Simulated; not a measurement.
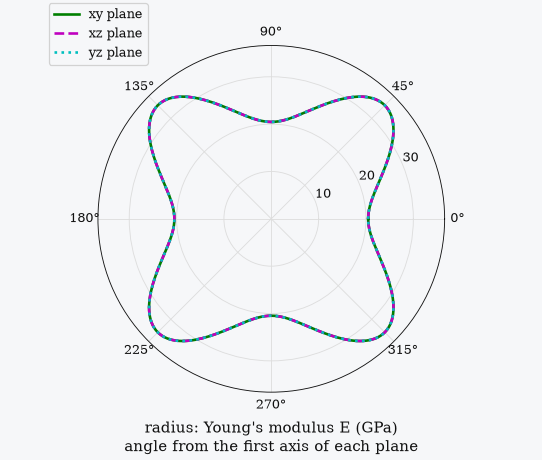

The figure shows the Young's modulus as a function of direction in the xy, xz and yz planes.

Computed with an electronic-structure code: plane-wave DFT, no spin polarisation; elastic constants in Voigt order on the axes of the given cell. Level: PBEsol.

For which of these solids was it computed?
A. InSe, R3m (No. 160), 29.2 Å³/atom
B. MgTe, F-43m (No. 216), 33.8 Å³/atom
C. SnS, Fm-3m (No. 225), 24.4 Å³/atom

Answer. B, MgTe: E along x, y, z: 20.5, 20.5, 20.5 GPa. The others give: SnS, E along x, y, z: 130, 130, 130 GPa; InSe, E along x, y, z: 55.7, 55.7, 16.5 GPa.

Timing: 3 timed runs behind this (PBEsol elastic-constant) needed 4.3 s to 15 min of wall time each, on 2 threads of Arm Neoverse V1 or Arm Neoverse V2. Shared hosts; development build.
